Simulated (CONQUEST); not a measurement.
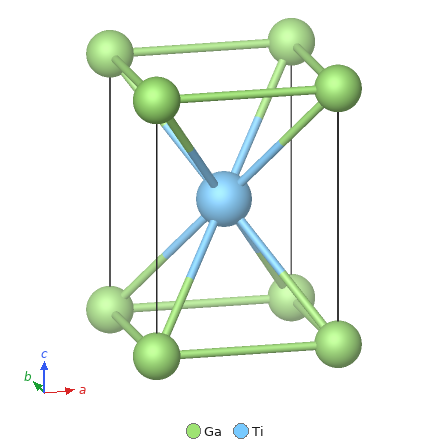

System: TiGa, space group P4/mmm (No. 123). The picture shows the conventional cell.

The given structure:
```cif
data_structure
_symmetry_space_group_name_H-M 'P 1'
_symmetry_Int_Tables_number 1
_cell_length_a 2.7960
_cell_length_b 2.7960
_cell_length_c 3.9529
_cell_angle_alpha 90.000
_cell_angle_beta 90.000
_cell_angle_gamma 90.000
_cell_volume 30.90
loop_
_atom_site_label
_atom_site_type_symbol
_atom_site_fract_x
_atom_site_fract_y
_atom_site_fract_z
_atom_site_occupancy
Ga1 Ga 0.00000 0.00000 0.00000 1
Ti1 Ti 0.50000 0.50000 0.50000 1
```

Computed with CONQUEST 1.3: DFT in numerical atomic orbitals with pseudopotentials, no spin polarisation; energies at scaled volumes of the given cell, shape and fractions fixed, counted from the fit's minimum, third-order Birch-Murnaghan fit. Level: PBE.

| setting | value |
| --- | --- |
| k mesh | 9×9×7 |
| occupations | Fermi–Dirac |
| smearing width | 0.05 eV |
| potentials | PseudoDojo NC PBE |
| program settings | basis DZP, grid points 32,32,48 |

What does the calculation give for the energy and pressure against volume? The volume takes the values 14.52, 14.83, 15.14, 15.45, 15.76, 16.07, 16.38 Å³/atom.

A third-order Birch–Murnaghan fit gives V0 = 16.04 Å³/atom, B0 = 111 GPa and B′ = 3.7. The energy is 58.01 meV/atom at volume 14.52 Å³/atom and 2.50 meV/atom at 16.38 Å³/atom; the lowest computed point is at volume 16.07 Å³/atom (−0.20 meV/atom), in a single well. The pressure falls from 13.41 GPa at volume 14.52 Å³/atom to −2.29 GPa at 16.38 Å³/atom, and changes sign near 16.06 Å³/atom.

```json
{"volume (Å³/atom)": "14.52", "energy (meV/atom)": "58.01", "pressure (GPa)": "13.41"}
{"volume (Å³/atom)": "14.83", "energy (meV/atom)": "35.48", "pressure (GPa)": "9.79"}
{"volume (Å³/atom)": "15.14", "energy (meV/atom)": "19.08", "pressure (GPa)": "7.39"}
{"volume (Å³/atom)": "15.45", "energy (meV/atom)": "7.81", "pressure (GPa)": "4.24"}
{"volume (Å³/atom)": "15.76", "energy (meV/atom)": "1.95", "pressure (GPa)": "2.20"}
{"volume (Å³/atom)": "16.07", "energy (meV/atom)": "-0.20", "pressure (GPa)": "-0.05"}
{"volume (Å³/atom)": "16.38", "energy (meV/atom)": "2.50", "pressure (GPa)": "-2.29"}
```

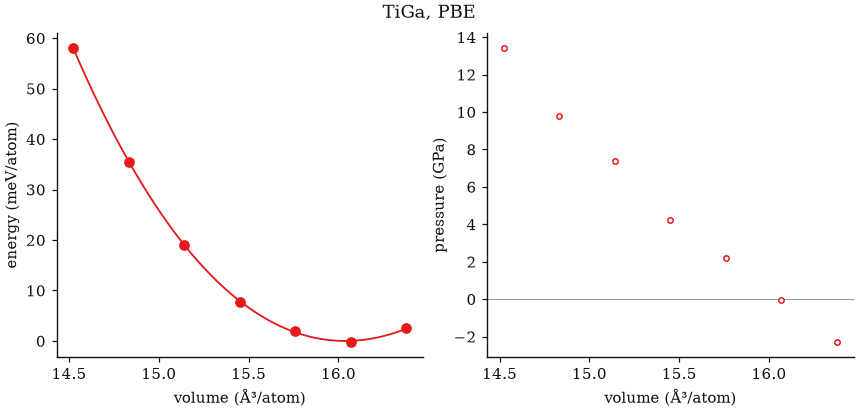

Caveats: shape and atomic fractions are frozen while scaling, which makes layered, chain and framework solids too stiff.

Timing: the PBE equation of state behind this needed 13 min of wall time on one thread of Intel Xeon at 2.6 GHz (Ice Lake). The host was shared with other jobs, which can slow a run.
